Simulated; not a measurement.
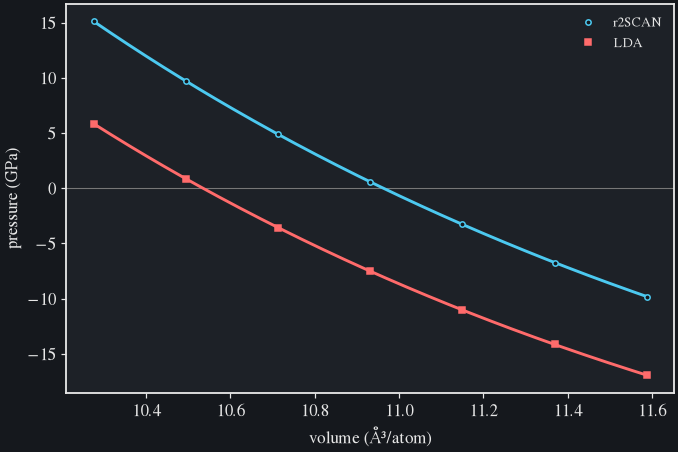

The plot gives the computed pressure against volume, with one curve for each functional, for AlNi₃ (space group Pm-3m).

How it was computed, with an electronic-structure code: all-electron LAPW DFT, collinear spins; energies at scaled volumes of the given cell, shape and fractions fixed, counted from the fit's minimum, third-order Birch-Murnaghan fit. All runs: collinear spin.

| setting | value |
| --- | --- |
| k mesh | 8×8×8 |
| occupations | Fermi–Dirac |
| smearing width | 0.05 eV |
| potentials | all electron LAPW, scalar relativistic |

Tabulate the plotted points.

r2SCAN:
```csv
volume (Å³/atom),pressure (GPa)
10.28,15.10
10.49,9.70
10.71,4.88
10.93,0.57
11.15,-3.28
11.37,-6.73
11.59,-9.81
```

LDA:
```csv
volume (Å³/atom),pressure (GPa)
10.28,5.83
10.49,0.85
10.71,-3.57
10.93,-7.52
11.15,-11.03
11.37,-14.15
11.59,-16.93
```

Wall times with 4 atoms in the input: LDA equation of state, 1.8 min; r2SCAN equation of state, 3 min. They ran on 4 threads of Arm Neoverse V1. Each time covers all that its run computed. The hosts were shared, and the program was a development build.
